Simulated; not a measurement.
# Mg24CO23: geometry relaxation (part 3 of 3)

The same run, continued: Mg24CO23 (defect cell, 48 atoms in the cell); DFT PBE, scalar-relativistic, plane waves, PAW, spin-polarised; cutoff 420 eV, 2×2×2 k-mesh, Gaussian smearing of 0.05 eV, collinear spins. The structure derives from a Materials Project entry.

## Trajectory as extended XYZ (Å, eV, eV/Å), 4 of the 6 frames kept, from step=1 to step=6
```
48
Lattice="5.2296 -3.0193 -4.1780 -5.2296 3.0193 -4.1780 5.2296 9.0579 4.1780" Properties=species:S:1:pos:R:3:forces:R:3 step=1 energy=-59532.91900
Mg    1.7768    1.0204   -5.2147   -0.2185  -0.3849   1.0039
Mg    1.7506    0.9499   -0.9854   -0.2606   0.4776  -2.5140
Mg    0.0000    4.0257   -5.2225    0.0436   0.0542   0.0408
Mg    0.0000    4.0257   -1.0445    0.1193  -0.0832  -0.0316
Mg    3.4864    4.0257   -1.0445   -0.0790   0.0586   0.1063
Mg    3.4864    4.0257   -5.2226   -0.0178   0.2144  -0.1248
Mg    1.7432    7.0450   -1.0445    0.0125   0.0165  -0.0026
Mg    6.9728    4.0257   -1.0445    0.0286   0.0472   0.0022
Mg    0.0000   10.0643   -1.0445   -0.2346  -0.1214  -0.0184
Mg    5.2296    7.0450   -1.0445   -0.0357  -0.0410  -0.0304
Mg    3.4864   -2.0129   -5.2226   -0.0202  -0.0993   0.0573
Mg   -1.7432    1.0064   -5.2226    0.1281  -0.0539  -0.0861
Mg    5.2667   -0.9972   -3.1116   -1.8113   1.2265  -0.1862
Mg    0.0000    2.0129   -3.1335    0.0593  -0.0334   0.0723
Mg    3.4864    2.0129   -3.1335   -0.1012  -0.0596   0.1044
Mg   -1.7399    5.0557   -3.1333    1.4222   0.8954  -0.0881
Mg    1.7432    5.0322   -3.1335   -0.0316   0.0398   0.0096
Mg    1.7432    5.0322    1.0445    0.0564  -0.0958  -0.0097
Mg    5.2296    5.0322    1.0445   -0.0108   0.0429  -0.0031
Mg    5.2296    5.0322   -3.1335    0.0624   0.0672   0.0046
Mg    3.4864    8.0514    1.0445    0.0269  -0.0273   0.0179
Mg    3.4864    8.0514   -3.1335    0.0395   0.0226  -0.0151
Mg   -3.4629    2.0175   -3.1750   -0.0875  -1.4909   0.5330
Mg    1.7432   -1.0064   -3.1335   -0.0543  -0.0669   0.0081
C    -3.4754    4.0685   -3.1762    0.1683  -0.7266   1.1839
O     1.7432    1.0064   -3.1335    0.1740   0.0198   0.0319
O     5.2296    1.0064   -3.1335   -0.3446   0.3593  -0.0029
O     0.0000    4.0257   -3.1335    0.0626   0.0213  -0.0701
O     3.4864    4.0257   -3.1335    0.0128  -0.1880  -0.0130
O     3.4864    4.0257    1.0445    0.1643   0.2858  -0.0497
O     1.7432    7.0450   -3.1335   -0.0057  -0.0323   0.0032
O     1.7432    7.0450    1.0445   -0.0266  -0.0207  -0.0034
O     5.2296    7.0450    1.0445   -0.0928  -0.0391   0.0503
O     5.2296    7.0450   -3.1335    0.0420  -0.0050  -0.0049
O    -1.7432    1.0064   -3.1335    0.1415  -0.1137  -0.1691
O     3.4864   -2.0129   -3.1335    0.1973   0.0839   0.2036
O     0.0431    2.0191   -5.2315   -0.4677  -0.1506   0.2511
O    -0.0202    2.0148   -1.0548    0.2456  -0.1461   0.1029
O     3.4553    2.0035   -1.0209    0.3284  -0.0319  -0.2424
O     3.4910    2.0301   -5.2759    0.0750  -0.2284   0.6069
O     1.7432    5.0322   -1.0445   -0.0169   0.0038  -0.0282
O     1.7432    5.0322   -5.2226   -0.0296  -0.0005   0.0272
O     0.0000    8.0514   -1.0445   -0.0191  -0.0505   0.0321
O     5.2296    5.0322   -1.0445   -0.0477  -0.0878  -0.0321
O     8.7159    5.0321   -1.0445   -0.0036  -0.0182  -0.0081
O     3.4864    8.0514   -1.0445   -0.0229   0.0295   0.0102
O     1.7398   -1.0559   -5.1801    0.0687   0.6320  -0.4435
O    -3.5153    1.9947   -5.2267    0.3606  -0.2017  -0.2858
48
Lattice="5.2296 -3.0193 -4.1780 -5.2296 3.0193 -4.1780 5.2296 9.0579 4.1780" Properties=species:S:1:pos:R:3:forces:R:3 step=3 energy=-59533.54808
Mg    1.6934    1.0107   -5.1421    0.1960   0.0895   0.0323
Mg    1.7317    0.9696   -1.1147    0.0637  -0.0356  -0.0701
Mg   -0.0021    4.0580   -5.2089   -0.0880  -0.0073   0.0107
Mg    0.0039    4.0538   -1.0489   -0.1145   0.0025   0.0340
Mg    3.4867    4.0558   -1.0419   -0.0168  -0.1138  -0.0398
Mg    3.4876    4.0590   -5.2256   -0.0324  -0.1696   0.0568
Mg    1.7585    7.0449   -1.0464   -0.0422   0.0049   0.0057
Mg    6.9853    4.0234   -1.0454   -0.0316   0.0079  -0.0071
Mg   -0.0024   10.0355   -1.0507    0.1425   0.0497   0.0198
Mg    5.2323    7.0265   -1.0511    0.0776   0.0048  -0.0407
Mg    3.5069   -2.0425   -5.2172   -0.0189   0.0930  -0.0283
Mg   -1.7222    0.9660   -5.2306   -0.1014   0.1368   0.0208
Mg    5.1555   -0.8862   -3.1207    0.0686  -0.0992   0.0118
Mg   -0.0589    2.0532   -3.1228    0.1833  -0.0844  -0.0022
Mg    3.4791    2.0530   -3.1354   -0.2306  -0.0667   0.0141
Mg   -1.6962    5.1174   -3.1272   -0.0033  -0.0467   0.0355
Mg    1.7524    5.0491   -3.1318    0.0163  -0.0337   0.0041
Mg    1.7438    5.0293    1.0457    0.0108   0.0195   0.0051
Mg    5.2546    5.0321    1.0404    0.0281  -0.0507   0.0044
Mg    5.2432    5.0108   -3.1343   -0.0006  -0.0334  -0.0125
Mg    3.5024    8.0119    1.0438   -0.0180   0.0303  -0.0084
Mg    3.5186    8.0375   -3.1387   -0.0190   0.0020  -0.0032
Mg   -3.4540    1.8923   -3.1480    0.0318   0.1227  -0.0746
Mg    1.7464   -1.0662   -3.1432    0.0121   0.2659   0.0442
C    -3.5160    4.0158   -3.1281    0.0126  -0.0864  -0.0679
O     1.7262    1.0019   -3.1290   -0.0500  -0.0198  -0.0145
O     5.1991    1.0793   -3.1278    0.0482   0.0233  -0.0162
O     0.0059    4.0725   -3.1233    0.0539  -0.0131  -0.0309
O     3.4842    4.0449   -3.1340    0.0088   0.0700   0.0008
O     3.5130    4.0738    1.0473   -0.0402   0.0569  -0.0219
O     1.7582    7.0494   -3.1349    0.0309   0.0241  -0.0040
O     1.7557    7.0372    1.0430    0.0147   0.0045   0.0024
O     5.2291    7.0200    1.0321   -0.0240  -0.0241   0.0189
O     5.2439    7.0064   -3.1393   -0.1047  -0.0322   0.0259
O    -1.7251    0.9387   -3.1262    0.0637  -0.0378  -0.0054
O     3.5097   -2.0223   -3.1445   -0.0482  -0.0743   0.0237
O    -0.0464    2.0489   -5.1794   -0.0443   0.0501  -0.0649
O    -0.0074    2.0365   -1.0602   -0.0880   0.0252   0.0646
O     3.4709    2.0343   -1.0507   -0.0059   0.0328   0.1603
O     3.4648    2.0275   -5.2091    0.0935   0.0698  -0.1189
O     1.7477    5.0403   -1.0413    0.0036   0.0075   0.0037
O     1.7433    5.0392   -5.2211    0.0210   0.0033  -0.0089
O     0.0163    8.0338   -1.0414   -0.0191   0.0066  -0.0432
O     5.2443    5.0158   -1.0536    0.0105   0.0351   0.0495
O     8.7294    5.0050   -1.0389    0.0287   0.0157  -0.0178
O     3.5004    8.0302   -1.0582    0.0532  -0.0542   0.0293
O     1.7514   -1.0259   -5.2052   -0.0463  -0.1299  -0.0062
O    -3.4737    1.9455   -5.2709   -0.0847  -0.0425   0.0294
48
Lattice="5.2296 -3.0193 -4.1780 -5.2296 3.0193 -4.1780 5.2296 9.0579 4.1780" Properties=species:S:1:pos:R:3:forces:R:3 step=4 energy=-59533.53057 accepted=F
Mg    1.7583    1.0505   -5.1517   -0.2617  -0.0402  -0.1011
Mg    1.6971    0.9437   -1.1173    0.2250  -0.0025   0.1027
Mg   -0.0147    4.0556   -5.2012   -0.0322   0.0036  -0.0001
Mg    0.0067    4.0526   -1.0333    0.0933   0.0858   0.0215
Mg    3.4817    4.0403   -1.0276   -0.0090  -0.0134   0.0548
Mg    3.4863    4.0571   -5.2052    0.0433   0.0712  -0.0423
Mg    1.7572    7.0469   -1.0435   -0.0073   0.0104  -0.0125
Mg    6.9833    4.0270   -1.0454    0.0164   0.0096   0.0146
Mg   -0.0031   10.0347   -1.0590   -0.0258  -0.0487  -0.0077
Mg    5.2386    7.0292   -1.0637   -0.0353   0.0173  -0.0092
Mg    3.4917   -2.0267   -5.2350   -0.0703  -0.0745   0.0453
Mg   -1.7239    0.9781   -5.2463    0.0282  -0.0678  -0.0458
Mg    5.1629   -0.9058   -3.1386   -0.0853  -0.0198   0.2490
Mg   -0.0361    2.0429   -3.1332    0.0306  -0.0058  -0.1023
Mg    3.4672    2.0478   -3.1124    0.0425   0.0296   0.1143
Mg   -1.6885    5.1108   -3.0760   -0.0787   0.1794  -0.2734
Mg    1.7540    5.0484   -3.1224    0.0322   0.0439   0.0110
Mg    1.7432    5.0304    1.0581    0.0421   0.0319  -0.0167
Mg    5.2540    5.0289    1.0417   -0.0102   0.0039   0.0064
Mg    5.2392    5.0057   -3.1302    0.0086   0.0161  -0.0065
Mg    3.5033    8.0167    1.0327    0.0027  -0.0608  -0.0061
Mg    3.5132    8.0421   -3.1467    0.0137  -0.0157   0.0263
Mg   -3.4556    1.8862   -3.1935   -0.2964  -0.0218   0.0689
Mg    1.7384   -1.0391   -3.1563   -0.0215  -0.0832  -0.0361
C    -3.5072    3.9943   -3.1364    0.1131   0.0065  -0.0314
O     1.7277    1.0053   -3.1338    0.0025   0.0268   0.0052
O     5.1982    1.0732   -3.1080   -0.0171  -0.0588  -0.0678
O     0.0179    4.0618   -3.1215   -0.0872  -0.0756   0.0560
O     3.4832    4.0437   -3.1113   -0.0344  -0.0509  -0.0333
O     3.5074    4.0745    1.0573    0.0003  -0.0077   0.0227
O     1.7611    7.0507   -3.1332   -0.0089  -0.0189  -0.0097
O     1.7551    7.0397    1.0447   -0.0077   0.0095   0.0101
O     5.2275    7.0199    1.0227    0.0343   0.0475   0.0035
O     5.2290    6.9987   -3.1455    0.0511  -0.0166  -0.0155
O    -1.7137    0.9419   -3.1447   -0.0072   0.1566   0.0353
O     3.4920   -2.0231   -3.1568    0.0593   0.0981  -0.0267
O    -0.0280    2.0419   -5.2067   -0.0405   0.0610   0.1028
O    -0.0270    2.0462   -1.0622    0.1212  -0.0860   0.1330
O     3.4386    2.0169   -0.9990    0.1179   0.0094  -0.2352
O     3.5185    2.0592   -5.1834   -0.1024  -0.1794  -0.0207
O     1.7466    5.0408   -1.0308   -0.0167  -0.0295  -0.0096
O     1.7444    5.0410   -5.2117   -0.0473  -0.0386   0.0088
O     0.0118    8.0347   -1.0431    0.0023  -0.0254   0.0201
O     5.2424    5.0170   -1.0450    0.0056  -0.0360  -0.0237
O     8.7305    5.0140   -1.0502   -0.0011   0.0551  -0.0145
O     3.5048    8.0312   -1.0615   -0.0196   0.0217   0.0066
O     1.7418   -1.0071   -5.2321    0.1770   0.0143   0.0132
O    -3.4857    1.9231   -5.2927    0.0604   0.0688   0.0156
48
Lattice="5.2296 -3.0193 -4.1780 -5.2296 3.0193 -4.1780 5.2296 9.0579 4.1780" Properties=species:S:1:pos:R:3:forces:R:3 step=6 energy=-59533.57099
Mg    1.7191    1.0298   -5.1536   -0.0047   0.0066  -0.0071
Mg    1.7364    0.9570   -1.1128   -0.0024  -0.0024  -0.0020
Mg   -0.0097    4.0565   -5.2059    0.0029  -0.0027   0.0054
Mg    0.0021    4.0486   -1.0387   -0.0027  -0.0034  -0.0008
Mg    3.4828    4.0469   -1.0385   -0.0033   0.0060   0.0005
Mg    3.4842    4.0475   -5.2192    0.0010   0.0020   0.0011
Mg    1.7556    7.0461   -1.0455    0.0022   0.0012  -0.0005
Mg    6.9854    4.0263   -1.0455    0.0044   0.0020   0.0005
Mg   -0.0009   10.0357   -1.0548   -0.0010   0.0003   0.0018
Mg    5.2370    7.0279   -1.0566   -0.0060  -0.0026  -0.0026
Mg    3.5007   -2.0299   -5.2226    0.0077   0.0027   0.0069
Mg   -1.7310    0.9777   -5.2326   -0.0025   0.0009  -0.0054
Mg    5.1643   -0.9016   -3.1136   -0.0045  -0.0047   0.0103
Mg   -0.0366    2.0422   -3.1254    0.0036   0.0025   0.0016
Mg    3.4668    2.0464   -3.1256    0.0012  -0.0001  -0.0041
Mg   -1.6905    5.1177   -3.1172    0.0155  -0.0021  -0.0107
Mg    1.7531    5.0474   -3.1284   -0.0034   0.0020   0.0027
Mg    1.7428    5.0329    1.0498    0.0011   0.0043   0.0000
Mg    5.2540    5.0305    1.0405   -0.0003  -0.0003   0.0007
Mg    5.2386    5.0058   -3.1344   -0.0005   0.0024  -0.0016
Mg    3.5032    8.0186    1.0397   -0.0002   0.0001   0.0001
Mg    3.5131    8.0423   -3.1400    0.0029   0.0062  -0.0010
Mg   -3.4615    1.8929   -3.1670    0.0006  -0.0049   0.0049
Mg    1.7406   -1.0424   -3.1485    0.0029  -0.0028   0.0029
C    -3.5034    4.0042   -3.1365   -0.0002  -0.0092   0.0051
O     1.7278    1.0043   -3.1326    0.0043   0.0004  -0.0040
O     5.1967    1.0748   -3.1219   -0.0020  -0.0004  -0.0052
O     0.0119    4.0611   -3.1218   -0.0004   0.0017   0.0019
O     3.4810    4.0401   -3.1281   -0.0005  -0.0033  -0.0019
O     3.5077    4.0763    1.0482   -0.0045  -0.0040   0.0019
O     1.7600    7.0497   -3.1348    0.0008  -0.0008  -0.0005
O     1.7552    7.0409    1.0438    0.0015   0.0005   0.0005
O     5.2300    7.0227    1.0296   -0.0017  -0.0047  -0.0012
O     5.2316    7.0011   -3.1414    0.0045  -0.0006   0.0023
O    -1.7176    0.9482   -3.1318   -0.0044   0.0017   0.0009
O     3.4984   -2.0187   -3.1440   -0.0007   0.0025  -0.0025
O    -0.0428    2.0492   -5.1885   -0.0023   0.0054   0.0091
O    -0.0049    2.0315   -1.0480    0.0033   0.0000   0.0041
O     3.4654    2.0306   -1.0321   -0.0001   0.0025  -0.0062
O     3.4851    2.0326   -5.2098   -0.0033   0.0005  -0.0055
O     1.7447    5.0394   -1.0381    0.0048   0.0016  -0.0003
O     1.7428    5.0378   -5.2182   -0.0038   0.0003  -0.0025
O     0.0104    8.0315   -1.0445   -0.0009  -0.0018  -0.0001
O     5.2427    5.0159   -1.0493   -0.0031  -0.0037  -0.0004
O     8.7314    5.0150   -1.0440   -0.0040  -0.0020  -0.0005
O     3.5030    8.0321   -1.0563    0.0001   0.0004   0.0018
O     1.7490   -1.0198   -5.2167   -0.0009   0.0028  -0.0031
O    -3.4844    1.9401   -5.2775   -0.0010  -0.0030   0.0029
```

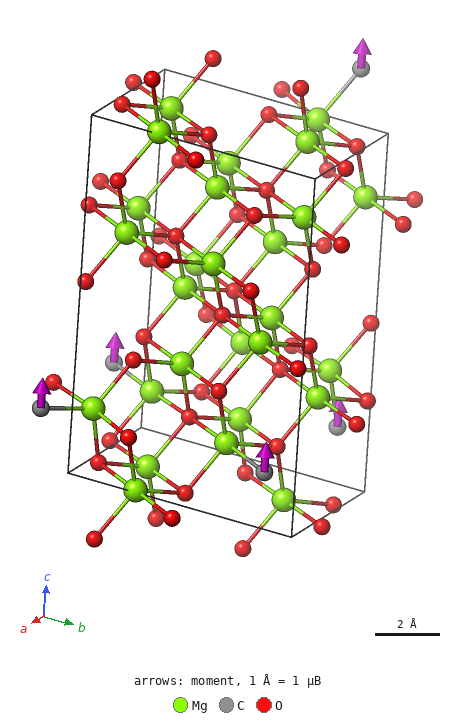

Magnetic moments of the sites as pink arrows (ball-and-stick view of the cell of the calculation, seen slightly off an axis; bonded neighbours outside the cell are drawn too); small moments hardly show. The run is collinear, so the axis drawn is arbitrary. Site moments: C25 (0.97 μB); O39 (0.06 μB); O38, O47 (0.05 μB). They are counted near the atoms and needn't add up to the moment of the cell. Atoms are counted from 1 in the order of the input.

## Summary

- outcome: converged
- electrons treated: 382
- free energy: −59533.5710 eV
- Fermi energy: 8.091 eV
- net moment of the cell: 2.00 μB
- integrated absolute moment: 2.09 μB
- final volume: 527.76 Å³
- largest force (length of the vector) at the end: 0.019 eV/Å
- hardware: 4 threads of Arm Neoverse N1, 98 GiB of memory available, shared host
- wall time: 7.5 min (CPU time 29 min)
- peak memory: 3.2 GiB
